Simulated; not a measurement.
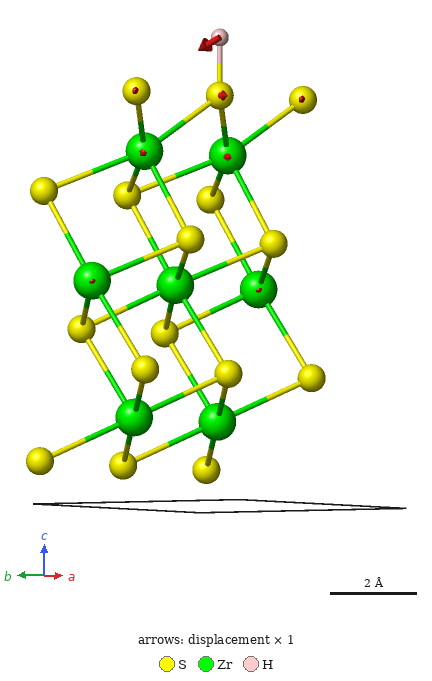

A constrained relaxation of a slab of composition Zr$_{6}$HS$_{12}$ (cut from the P-3m1 phase). The starting structure is drawn; red arrows show the displacements, at their true length.

The picture is a ball-and-stick view of the cell of the calculation, outlined in the plane, without the vacuum (origin shifted), seen from a free direction.

Case: H put at a top S site. The slab is the (1 0 0) face of ZrS2 with H on it. 8 atoms are held fixed.

Level of theory: DFT PBE+D3(BJ), scalar-relativistic, plane waves, PAW. Set-up: plane-wave cutoff 420 eV; k-point mesh 4 × 5 × 1; occupations gaussian; smearing width 0.05 eV; collinear spin; dipole correction; atoms relaxed in a fixed cell; force threshold 0.03 eV/Å; at most 70 steps.

Q: Atoms of which element are displaced furthest, and by how much?

A: Hydrogen: up to 0.68 Å, against 0.23 Å for sulfur.

Q: Describe the change and its energy.

A: The atom that moves furthest is the H atom (0.68 Å at 64° to the normal (−c side)). Largest moves by element: H 0.68 Å, S 0.23 Å, Zr 0.16 Å. The cell doesn't change. Near-neighbour distances that change, for instance: S–Zr 2.443 → 2.683 Å, Zr–Zr 3.635 → 3.476 Å, S–Zr 2.512 → 2.621 Å, S–Zr 2.624 → 2.522 Å. Among the angles between lasting bonds that change: Zr–S–H 123.2° → 98.3°, Zr–S–Zr 87.7° → 95.6°, S–Zr–S 105.6° → 98.9°. After 9 accepted moves (11 points after the start) the energy has fallen by 0.613 eV per cell of the calculation. The largest force component left free by the constraints goes from 1.7 to 0.0087 eV/Å. The line search rejected the trial steps at points 8, 10 of the run, counted from 0. The program noted that the starting moments weren't kept.

Limits of the set-up: the periodic images lie only 5.7 Å apart, so the values are limited by the cell's size.

A run of the PBE+D3(BJ) relaxation behind this (19 atoms in its input) took 22 min on 4 threads of Arm Neoverse V2, with a peak memory of 3.2 GiB. Launch command: `dft run input.yaml --threads 4 --pin off --max-ram 10240MiB --backend cpu --events-out ev --progress --plain --runs-dir out`. The host was shared with other jobs. The program was a development build.
